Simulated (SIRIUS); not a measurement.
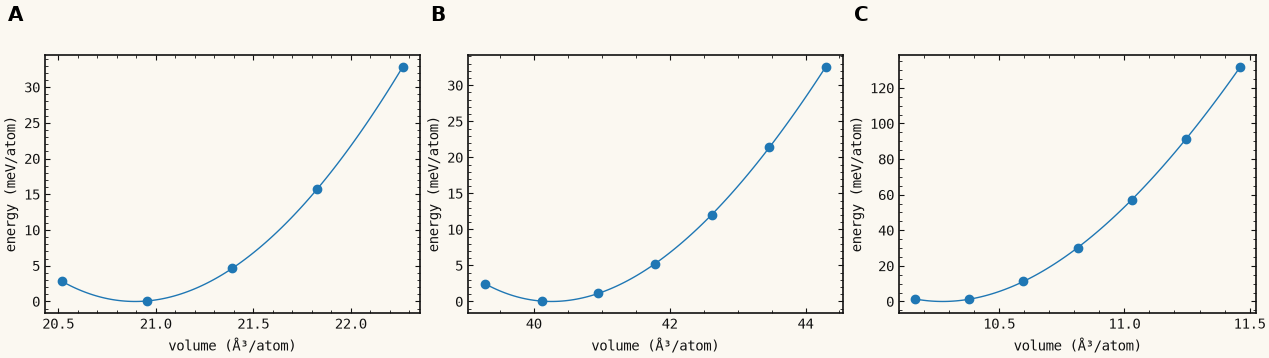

Each panel shows the energy against volume for one of these solids: MoSe₂, R3m (No. 160); PbI₂, P-3m1 (No. 164); TaN, Fm-3m (No. 225).

How it was computed, with SIRIUS 7.12.0: all-electron LAPW DFT, no spin polarisation; energies at scaled volumes of the given cell, shape and fractions fixed, counted from the fit's minimum, third-order Birch-Murnaghan fit. Level: LDA.

**Match the panels to the solids.**

A is MoSe₂ (energy from 0.08 meV/atom to 32.78 meV/atom, V0 20.89 Å³/atom, B0 130 GPa); B is PbI₂ (energy from 0.03 meV/atom to 32.48 meV/atom, V0 40.26 Å³/atom, B0 31.5 GPa); C is TaN (energy from 1 meV/atom to 132 meV/atom, V0 10.27 Å³/atom, B0 376 GPa).

For MoSe₂, limits of the calculation: shape and atomic fractions are frozen while scaling, which makes layered, chain and framework solids too stiff.

For PbI₂, limits of the calculation: spin-orbit coupling left out, heavy elements; shape and atomic fractions are frozen while scaling, which makes layered, chain and framework solids too stiff.

Time and hardware: 3 timed runs behind this (LDA equation of state; inputs of 2 to 3 atoms) took 12 to 30 min of wall time each, on one thread of Arm Neoverse V1 or Intel Xeon Platinum 8375C (Ice Lake). The hosts were shared with other jobs, which can slow a run.
